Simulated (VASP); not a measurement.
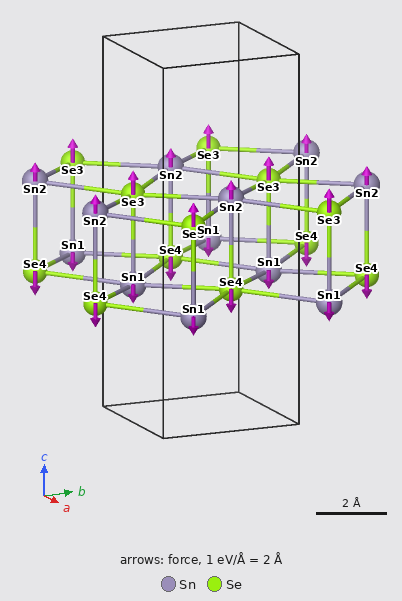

Starting geometry of solid SnSe (set up in P4/nmm) with the computed forces as purple arrows. The picture is a ball-and-stick view of the cell of the calculation, seen slightly off an axis.

The run lets cell and atoms move.

Theory: Kohn-Sham DFT of a periodic cell, RPBE, VASP PAW PBE potentials, recommended in VASP.

Input
```
PREC     = Accurate       # precision mode
ENCUT    = 600            # plane-wave cutoff, eV
EDIFF    = 1E-7           # SCF threshold, eV
ISMEAR   = 0              # smearing method
SIGMA    = 0.02           # smearing width, eV
LREAL    = F              # projectors in reciprocal space
LASPH    = T              # aspherical terms in the spheres
NELM     = 80             # most SCF steps
ALGO     = Normal         # electronic algorithm
ISIF     = 3              # what is computed and relaxed
LWAVE    = F              # write WAVECAR
LCHARG   = F              # write CHGCAR
GGA      = RP             # functional
IBRION   = 2              # ionic algorithm
NSW      = 90             # ionic steps
EDIFFG   = -0.005         # ionic threshold
```

Run as
```bash
cat potpaw_PBE.64/Sn_d/POTCAR potpaw_PBE.64/Se/POTCAR > POTCAR
mpirun -np 1 vasp_std > vasp.out
```

**What follows when this structure is relaxed?**

It isn't relaxed: the largest force vector, on Se atoms, is 0.36 eV/Å. The final displacements follow the starting forces only in part (cosine between the two patterns 0.30). The largest moves relative to the cell, 0.082 Å, are those of Se3 and Se4. Se3 goes along +c. By element the largest moves are Se 0.082 Å, Sn 0.055 Å. The drawn cell changes as follows: a = b 4.285 → 4.373 Å (+2.0 %), c 10.991 → 11.092 Å (+0.9 %); the volume changes by +5.1 %. Near-neighbour distances that change, for instance: Sn1–Se4 3.033 → 3.092 Å, Sn1–Se3 2.680 → 2.731 Å. Bond angles that change, for instance: Sn2–Se3–Sn2 175.1° → 179.7°, Se4–Sn1–Se4 175.1° → 179.7°, Sn1–Se3–Sn2 92.4° → 89.9°. The space group stays P4/nmm (No. 129). Over 13 geometry steps the energy falls by 58.0 meV per cell of the calculation. The largest force component goes from 0.36 to 0.0024 eV/Å. Pressure: 1.41 GPa at the start and 0.00 GPa at the end.

Limits of the set-up: without a dispersion correction the spacing of layers or molecules that only dispersion holds together is unreliable.

The RPBE cell relaxation behind this (4 atoms in its input) needed 30 min (wall time) on one MPI rank of Intel Xeon Platinum 8259CL (Skylake/Cascade Lake). The host was shared, so the time is rough.
